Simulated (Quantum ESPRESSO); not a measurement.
**Single-point calculation of HfBe2 (part 2 of 2)**

HfBe2 (P6/mmm, 3 atoms in the cell); Kohn-Sham DFT of a periodic cell, r2SCAN, SG15 PBE 1.2, no spin polarisation (Quantum ESPRESSO 7.5); cutoff 952.4 eV, 5×5×5 k-mesh, fermi-dirac of 0.05 eV. The structure derives from a Materials Project entry. The volume is scaled by 0.98.

Geometry of the input (Å; fractional positions):
```
3.7541  0.0000  0.0000
-1.8771  3.2512  0.0000
0.0000  0.0000  3.1487
Hf 0.0000  0.0000  0.0000
Be 0.6667  0.3333  0.5000
Be 0.3333  0.6667  0.5000
```

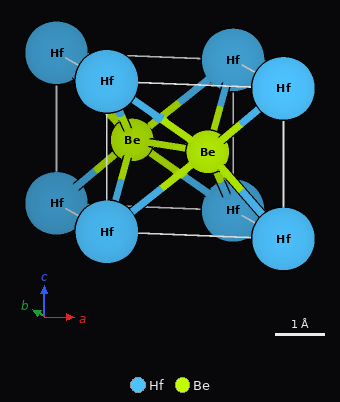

Fig. 1: The structure (ball-and-stick view of the cell of the calculation, seen slightly off an axis). An atom can appear more than once, as a periodic image.

What the program printed, continued:
```
   -83.6828 -83.6663 -46.9371 -15.0510 -15.0192 -14.8899   5.9158   5.9382
     5.9832   5.9873   6.0490   6.0517   6.0772   9.2577  14.6934  15.6987
    15.9002  17.5265  18.7776  21.3834  23.5294  23.6688  24.4068  25.6111
    26.7012

          k = 0.2000 0.1155 0.4769 (  2580 PWs)   bands (ev):

   -83.6827 -83.6663 -46.9244 -15.1411 -15.0215 -14.9905   5.9164   5.9394
     5.9710   5.9762   6.0468   6.0746   6.0775  11.0139  13.3394  15.6002
    15.7563  17.0429  18.6447  21.3208  22.0725  23.2229  24.8758  27.1062
    28.9504

          k = 0.2000 0.1155-0.4769 (  2580 PWs)   bands (ev):

   -83.6827 -83.6663 -46.9244 -15.1411 -15.0215 -14.9905   5.9164   5.9394
     5.9710   5.9762   6.0468   6.0746   6.0775  11.0139  13.3394  15.6002
    15.7563  17.0429  18.6447  21.3208  22.0725  23.2229  24.8758  27.1062
    28.9504

          k = 0.2000 0.1155-0.2385 (  2572 PWs)   bands (ev):

   -83.6828 -83.6663 -46.9371 -15.0510 -15.0192 -14.8899   5.9158   5.9382
     5.9832   5.9873   6.0490   6.0517   6.0772   9.2577  14.6934  15.6987
    15.9002  17.5265  18.7776  21.3834  23.5294  23.6688  24.4068  25.6111
    26.7012

          k = 0.2000 0.3464 0.0000 (  2553 PWs)   bands (ev):

   -83.6799 -83.6692 -46.9431 -15.1142 -15.0623 -14.7232   5.9245   5.9271
     5.9910   5.9962   6.0303   6.0341   6.1034   9.7110  13.4373  14.5462
    17.0289  18.4332  20.2664  20.2970  20.5432  25.4728  27.1090  27.3526
    27.3743

          k = 0.2000 0.3464 0.2385 (  2565 PWs)   bands (ev):

   -83.6799 -83.6692 -46.9353 -15.0950 -15.0439 -14.8826   5.9250   5.9284
     5.9841   5.9906   6.0452   6.0494   6.0818  10.3455  13.6722  14.7543
    16.1604  17.6160  18.8373  21.1004  23.1129  24.2805  25.0858  26.8391
    27.7651

          k = 0.2000 0.3464 0.4769 (  2574 PWs)   bands (ev):

   -83.6798 -83.6692 -46.9226 -15.1323 -15.0636 -15.0139   5.9258   5.9304
     5.9732   5.9816   6.0516   6.0712   6.0756  11.7131  13.9229  14.1097
    15.5865  16.0755  20.0369  22.3453  22.7817  24.3884  24.8862  25.3838
    28.3230

          k = 0.2000 0.3464-0.4769 (  2574 PWs)   bands (ev):

   -83.6798 -83.6692 -46.9226 -15.1323 -15.0636 -15.0139   5.9258   5.9304
     5.9732   5.9816   6.0516   6.0712   6.0756  11.7131  13.9229  14.1097
    15.5865  16.0755  20.0369  22.3453  22.7817  24.3884  24.8862  25.3838
    28.3230

          k = 0.2000 0.3464-0.2385 (  2565 PWs)   bands (ev):

   -83.6799 -83.6692 -46.9353 -15.0950 -15.0439 -14.8826   5.9250   5.9284
     5.9841   5.9906   6.0452   6.0494   6.0818  10.3455  13.6722  14.7543
    16.1604  17.6160  18.8373  21.1004  23.1129  24.2805  25.0858  26.8391
    27.7651

          k = 0.2000 0.5774 0.0000 (  2538 PWs)   bands (ev):

   -83.6766 -83.6725 -46.9420 -15.1357 -15.0841 -14.7193   5.9206   5.9304
     5.9915   5.9969   6.0284   6.0321   6.1064  11.2915  12.1427  13.7169
    17.9497  18.3338  19.6601  19.9537  20.1514  26.2849  27.1779  27.9047
    28.1273

          k = 0.2000 0.5774 0.2385 (  2555 PWs)   bands (ev):

   -83.6766 -83.6725 -46.9342 -15.1159 -15.0651 -14.8781   5.9224   5.9310
     5.9852   5.9920   6.0435   6.0475   6.0846  12.0059  12.1870  14.0843
    16.7955  16.8955  19.7501  20.8703  21.9280  24.3063  26.4440  27.6774
    29.2314

          k = 0.2000 0.5774 0.4769 (  2569 PWs)   bands (ev):

   -83.6765 -83.6724 -46.9215 -15.1268 -15.0837 -15.0342   5.9250   5.9319
     5.9755   5.9841   6.0545   6.0697   6.0740  12.2495  13.1666  14.7652
    15.5566  15.6104  20.7275  21.6735  23.4741  23.7588  25.3300  25.6596
    27.5480

          k = 0.2000 0.5774-0.4769 (  2569 PWs)   bands (ev):

   -83.6765 -83.6724 -46.9215 -15.1268 -15.0837 -15.0342   5.9250   5.9319
     5.9755   5.9841   6.0545   6.0697   6.0740  12.2495  13.1666  14.7652
    15.5566  15.6104  20.7275  21.6735  23.4741  23.7588  25.3300  25.6596
    27.5480

          k = 0.2000 0.5774-0.2385 (  2555 PWs)   bands (ev):

   -83.6766 -83.6725 -46.9342 -15.1159 -15.0651 -14.8781   5.9224   5.9310
     5.9852   5.9920   6.0435   6.0475   6.0846  12.0059  12.1870  14.0843
    16.7955  16.8955  19.7501  20.8703  21.9280  24.3063  26.4440  27.6774
    29.2314

          k = 0.2000-0.3464 0.0000 (  2553 PWs)   bands (ev):

   -83.6799 -83.6692 -46.9431 -15.1142 -15.0623 -14.7232   5.9245   5.9271
     5.9910   5.9962   6.0303   6.0341   6.1034   9.7110  13.4373  14.5462
    17.0289  18.4332  20.2664  20.2970  20.5432  25.4728  27.1090  27.3526
    27.3743

          k = 0.2000-0.3464 0.2385 (  2565 PWs)   bands (ev):

   -83.6799 -83.6692 -46.9353 -15.0950 -15.0439 -14.8826   5.9250   5.9284
     5.9841   5.9906   6.0452   6.0494   6.0818  10.3455  13.6722  14.7543
    16.1604  17.6160  18.8373  21.1004  23.1129  24.2805  25.0858  26.8391
    27.7651

          k = 0.2000-0.3464 0.4769 (  2574 PWs)   bands (ev):

   -83.6798 -83.6692 -46.9226 -15.1323 -15.0636 -15.0139   5.9258   5.9304
     5.9732   5.9816   6.0516   6.0712   6.0756  11.7131  13.9229  14.1097
    15.5865  16.0755  20.0369  22.3453  22.7817  24.3884  24.8862  25.3838
    28.3230

          k = 0.2000-0.3464-0.4769 (  2574 PWs)   bands (ev):

   -83.6798 -83.6692 -46.9226 -15.1323 -15.0636 -15.0139   5.9258   5.9304
     5.9732   5.9816   6.0516   6.0712   6.0756  11.7131  13.9229  14.1097
    15.5865  16.0755  20.0369  22.3453  22.7817  24.3884  24.8862  25.3838
    28.3230

          k = 0.2000-0.3464-0.2385 (  2565 PWs)   bands (ev):

   -83.6799 -83.6692 -46.9353 -15.0950 -15.0439 -14.8826   5.9250   5.9284
     5.9841   5.9906   6.0452   6.0494   6.0818  10.3455  13.6722  14.7543
    16.1604  17.6160  18.8373  21.1004  23.1129  24.2805  25.0858  26.8391
    27.7651

          k = 0.2000-0.1155 0.0000 (  2568 PWs)   bands (ev):

   -83.6828 -83.6663 -46.9449 -15.0691 -15.0368 -14.7294   5.9155   5.9376
     5.9910   5.9943   6.0343   6.0366   6.0984   8.5667  14.3532  15.6808
    15.8991  19.0227  20.9507  21.0115  21.3696  23.3236  24.9547  26.7279
    27.2617

          k = 0.2000-0.1155 0.2385 (  2572 PWs)   bands (ev):

   -83.6828 -83.6663 -46.9371 -15.0510 -15.0192 -14.8899   5.9158   5.9382
     5.9832   5.9873   6.0490   6.0517   6.0772   9.2577  14.6934  15.6987
    15.9002  17.5265  18.7776  21.3834  23.5294  23.6688  24.4068  25.6111
    26.7012

          k = 0.2000-0.1155 0.4769 (  2580 PWs)   bands (ev):

   -83.6827 -83.6663 -46.9244 -15.1411 -15.0215 -14.9905   5.9164   5.9394
     5.9710   5.9762   6.0468   6.0746   6.0775  11.0139  13.3394  15.6002
    15.7563  17.0429  18.6447  21.3208  22.0725  23.2229  24.8758  27.1062
    28.9504

          k = 0.2000-0.1155-0.4769 (  2580 PWs)   bands (ev):

   -83.6827 -83.6663 -46.9244 -15.1411 -15.0215 -14.9905   5.9164   5.9394
     5.9710   5.9762   6.0468   6.0746   6.0775  11.0139  13.3394  15.6002
    15.7563  17.0429  18.6447  21.3208  22.0725  23.2229  24.8758  27.1062
    28.9504

          k = 0.2000-0.1155-0.2385 (  2572 PWs)   bands (ev):

   -83.6828 -83.6663 -46.9371 -15.0510 -15.0192 -14.8899   5.9158   5.9382
     5.9832   5.9873   6.0490   6.0517   6.0772   9.2577  14.6934  15.6987
    15.9002  17.5265  18.7776  21.3834  23.5294  23.6688  24.4068  25.6111
    26.7012

          k = 0.4000 0.2309 0.0000 (  2552 PWs)   bands (ev):

   -83.6789 -83.6702 -46.9427 -15.1383 -15.0546 -14.7217   5.9253   5.9267
     5.9894   5.9982   6.0284   6.0345   6.1047  10.1413  12.5989  15.5342
    16.3975  18.1243  20.3477  20.4163  20.7092  24.5916  26.5847  27.6918
    28.0440

          k = 0.4000 0.2309 0.2385 (  2563 PWs)   bands (ev):

   -83.6789 -83.6701 -46.9349 -15.1186 -15.0362 -14.8809   5.9265   5.9272
     5.9824   5.9933   6.0433   6.0499   6.0831  10.7872  12.7702  15.7364
    15.9944  16.8402  19.9216  21.0260  22.2779  22.7763  26.0192  28.0096
    29.8379

          k = 0.4000 0.2309 0.4769 (  2563 PWs)   bands (ev):

   -83.6789 -83.6701 -46.9222 -15.1302 -15.0865 -15.0063   5.9281   5.9285
     5.9713   5.9853   6.0530   6.0694   6.0765  11.8676  13.4909  14.8097
    15.1823  15.9754  20.4291  22.0876  22.6363  24.1144  25.1339  27.0197
    27.2066

          k = 0.4000 0.2309-0.4769 (  2563 PWs)   bands (ev):

   -83.6789 -83.6701 -46.9222 -15.1302 -15.0865 -15.0063   5.9281   5.9285
     5.9713   5.9853   6.0530   6.0694   6.0765  11.8676  13.4909  14.8097
    15.1823  15.9754  20.4291  22.0876  22.6363  24.1144  25.1339  27.0197
    27.2066

          k = 0.4000 0.2309-0.2385 (  2563 PWs)   bands (ev):

   -83.6789 -83.6701 -46.9349 -15.1186 -15.0362 -14.8809   5.9265   5.9272
     5.9824   5.9933   6.0433   6.0499   6.0831  10.7872  12.7702  15.7364
    15.9944  16.8402  19.9216  21.0260  22.2779  22.7763  26.0192  28.0096
    29.9328

          k = 0.4000 0.4619 0.0000 (  2538 PWs)   bands (ev):

   -83.6766 -83.6725 -46.9420 -15.1357 -15.0841 -14.7193   5.9206   5.9304
     5.9915   5.9969   6.0284   6.0321   6.1064  11.2915  12.1427  13.7169
    17.9497  18.3338  19.6601  19.9537  20.1514  26.2849  27.1779  27.9047
    28.1273

          k = 0.4000 0.4619 0.2385 (  2555 PWs)   bands (ev):

   -83.6766 -83.6725 -46.9342 -15.1159 -15.0651 -14.8781   5.9224   5.9310
     5.9852   5.9920   6.0435   6.0475   6.0846  12.0059  12.1870  14.0843
    16.7955  16.8955  19.7501  20.8703  21.9280  24.3063  26.4440  27.6774
    29.2314

          k = 0.4000 0.4619 0.4769 (  2569 PWs)   bands (ev):

   -83.6765 -83.6724 -46.9215 -15.1268 -15.0837 -15.0342   5.9250   5.9319
     5.9755   5.9841   6.0545   6.0697   6.0740  12.2495  13.1666  14.7652
    15.5566  15.6104  20.7275  21.6735  23.4741  23.7588  25.3300  25.6596
    27.5480

          k = 0.4000 0.4619-0.4769 (  2569 PWs)   bands (ev):

   -83.6765 -83.6724 -46.9215 -15.1268 -15.0837 -15.0342   5.9250   5.9319
     5.9755   5.9841   6.0545   6.0697   6.0740  12.2495  13.1666  14.7652
    15.5566  15.6104  20.7275  21.6735  23.4741  23.7588  25.3300  25.6596
    27.5480

          k = 0.4000 0.4619-0.2385 (  2555 PWs)   bands (ev):

   -83.6766 -83.6725 -46.9342 -15.1159 -15.0651 -14.8781   5.9224   5.9310
     5.9852   5.9920   6.0435   6.0475   6.0846  12.0059  12.1870  14.0843
    16.7955  16.8955  19.7501  20.8703  21.9280  24.3063  26.4440  27.6774
    29.2314

          k = 0.4000 0.6928 0.0000 (  2538 PWs)   bands (ev):

   -83.6766 -83.6725 -46.9420 -15.1357 -15.0841 -14.7193   5.9206   5.9304
     5.9915   5.9969   6.0284   6.0321   6.1064  11.2915  12.1427  13.7169
    17.9497  18.3338  19.6601  19.9537  20.1514  26.2849  27.1779  27.9048
    28.1273

          k = 0.4000 0.6928 0.2385 (  2555 PWs)   bands (ev):

   -83.6766 -83.6725 -46.9342 -15.1159 -15.0651 -14.8781   5.9224   5.9310
     5.9852   5.9920   6.0435   6.0475   6.0846  12.0059  12.1870  14.0843
    16.7955  16.8955  19.7501  20.8703  21.9280  24.3063  26.4440  27.6774
    29.2314

          k = 0.4000 0.6928 0.4769 (  2569 PWs)   bands (ev):

   -83.6765 -83.6724 -46.9215 -15.1268 -15.0837 -15.0342   5.9250   5.9319
     5.9755   5.9841   6.0545   6.0697   6.0740  12.2495  13.1666  14.7652
    15.5566  15.6104  20.7275  21.6735  23.4741  23.7588  25.3300  25.6596
    27.5480

          k = 0.4000 0.6928-0.4769 (  2569 PWs)   bands (ev):

   -83.6765 -83.6724 -46.9215 -15.1268 -15.0837 -15.0342   5.9250   5.9319
     5.9755   5.9841   6.0545   6.0697   6.0740  12.2495  13.1666  14.7652
    15.5566  15.6104  20.7275  21.6735  23.4741  23.7588  25.3300  25.6596
    27.5480

          k = 0.4000 0.6928-0.2385 (  2555 PWs)   bands (ev):

   -83.6766 -83.6725 -46.9342 -15.1159 -15.0651 -14.8781   5.9224   5.9310
     5.9852   5.9920   6.0435   6.0475   6.0846  12.0059  12.1870  14.0843
    16.7955  16.8955  19.7501  20.8703  21.9280  24.3063  26.4440  27.6774
    29.2314

          k = 0.4000-0.2309 0.0000 (  2552 PWs)   bands (ev):

   -83.6789 -83.6702 -46.9427 -15.1383 -15.0546 -14.7217   5.9253   5.9267
     5.9894   5.9982   6.0284   6.0345   6.1047  10.1413  12.5989  15.5342
    16.3975  18.1243  20.3477  20.4163  20.7092  24.5916  26.5847  27.6918
    28.0440

          k = 0.4000-0.2309 0.2385 (  2563 PWs)   bands (ev):

   -83.6789 -83.6701 -46.9349 -15.1186 -15.0362 -14.8809   5.9265   5.9272
     5.9824   5.9933   6.0433   6.0499   6.0831  10.7872  12.7702  15.7364
    15.9944  16.8402  19.9216  21.0260  22.2779  22.7763  26.0192  28.0096
    29.8379

          k = 0.4000-0.2309 0.4769 (  2563 PWs)   bands (ev):

   -83.6789 -83.6701 -46.9222 -15.1302 -15.0865 -15.0063   5.9281   5.9285
     5.9713   5.9853   6.0530   6.0694   6.0765  11.8676  13.4909  14.8097
    15.1823  15.9754  20.4291  22.0876  22.6363  24.1144  25.1339  27.0197
    27.2066

          k = 0.4000-0.2309-0.4769 (  2563 PWs)   bands (ev):

   -83.6789 -83.6701 -46.9222 -15.1302 -15.0865 -15.0063   5.9281   5.9285
     5.9713   5.9853   6.0530   6.0694   6.0765  11.8676  13.4909  14.8097
    15.1823  15.9754  20.4291  22.0876  22.6363  24.1144  25.1339  27.0197
    27.2066

          k = 0.4000-0.2309-0.2385 (  2563 PWs)   bands (ev):

   -83.6789 -83.6701 -46.9349 -15.1186 -15.0362 -14.8809   5.9265   5.9272
     5.9824   5.9933   6.0433   6.0499   6.0831  10.7872  12.7702  15.7364
    15.9944  16.8402  19.9216  21.0260  22.2779  22.7763  26.0192  28.0096
    29.8379

          k = 0.4000 0.0000 0.0000 (  2553 PWs)   bands (ev):

   -83.6799 -83.6692 -46.9431 -15.1142 -15.0623 -14.7232   5.9245   5.9271
     5.9910   5.9962   6.0303   6.0341   6.1034   9.7110  13.4373  14.5462
    17.0289  18.4332  20.2664  20.2970  20.5432  25.4728  27.1090  27.3526
    27.3743

          k = 0.4000 0.0000 0.2385 (  2565 PWs)   bands (ev):

   -83.6799 -83.6692 -46.9353 -15.0950 -15.0439 -14.8826   5.9250   5.9284
     5.9841   5.9906   6.0452   6.0494   6.0818  10.3455  13.6722  14.7543
    16.1604  17.6160  18.8373  21.1004  23.1129  24.2805  25.0858  26.8391
    27.7651

          k = 0.4000 0.0000 0.4769 (  2574 PWs)   bands (ev):

   -83.6798 -83.6692 -46.9226 -15.1323 -15.0636 -15.0139   5.9258   5.9304
     5.9732   5.9816   6.0516   6.0712   6.0756  11.7131  13.9229  14.1097
    15.5865  16.0755  20.0369  22.3453  22.7817  24.3884  24.8862  25.3838
    28.3232

          k = 0.4000 0.0000-0.4769 (  2574 PWs)   bands (ev):

   -83.6798 -83.6692 -46.9226 -15.1323 -15.0636 -15.0139   5.9258   5.9304
     5.9732   5.9816   6.0516   6.0712   6.0756  11.7131  13.9229  14.1097
    15.5865  16.0755  20.0369  22.3453  22.7817  24.3884  24.8862  25.3838
    28.3230

          k = 0.4000 0.0000-0.2385 (  2565 PWs)   bands (ev):

   -83.6799 -83.6692 -46.9353 -15.0950 -15.0439 -14.8826   5.9250   5.9284
     5.9841   5.9906   6.0452   6.0494   6.0818  10.3455  13.6722  14.7543
    16.1604  17.6160  18.8373  21.1004  23.1129  24.2805  25.0858  26.8391
    27.7651

     the Fermi energy is    16.2480 ev

!    total energy              =    -499.49408054 Ry
     estimated scf accuracy    <          7.7E-11 Ry
     smearing contrib. (-TS)   =      -0.00051693 Ry
     internal energy E=F+TS    =    -499.49356360 Ry

     The total energy is F=E-TS. E is the sum of the following terms:
     one-electron contribution =    -218.81046742 Ry
     hartree contribution      =     128.95370143 Ry
     xc contribution           =     -45.73967226 Ry
     ewald contribution        =    -363.89712536 Ry

     convergence has been achieved in  13 iterations

     Computing stress (Cartesian axis) and pressure

          total   stress  (Ry/bohr**3)                   (kbar)     P=      -12.93
  -0.00002130   0.00000000   0.00000000           -3.13        0.00        0.00
   0.00000000  -0.00002130   0.00000000            0.00       -3.13        0.00
   0.00000000   0.00000000  -0.00022109            0.00        0.00      -32.52

=------------------------------------------------------------------------------=
   JOB DONE.
=------------------------------------------------------------------------------=
```

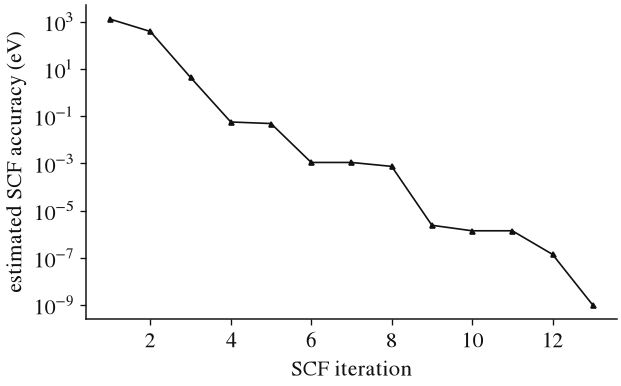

Fig. 2: Convergence of the self-consistent field: estimated SCF accuracy against the iteration. The field takes 13 iterations in all.

Key numbers:

- outcome: converged
- space group (tolerance 0.01 Å): P6/mmm (191)
- electrons treated: 34
- free energy: −6795.9632 eV
- Fermi energy: 16.248 eV
- gap on the k-point mesh: none (metallic)
- pressure: −1.29 GPa
- hardware: 4 threads of AMD EPYC (Zen 3), 192 GiB of memory available, shared host
- wall time: 84 s (CPU time 5.6 min)
- peak memory: 0.28 GiB

Notes:

Further notes kept with the run: potentials made for another functional. Points of doubt noted for this run: coarse mesh; potentials made for another functional. Spin–orbit coupling is left out, which matters for Hf.
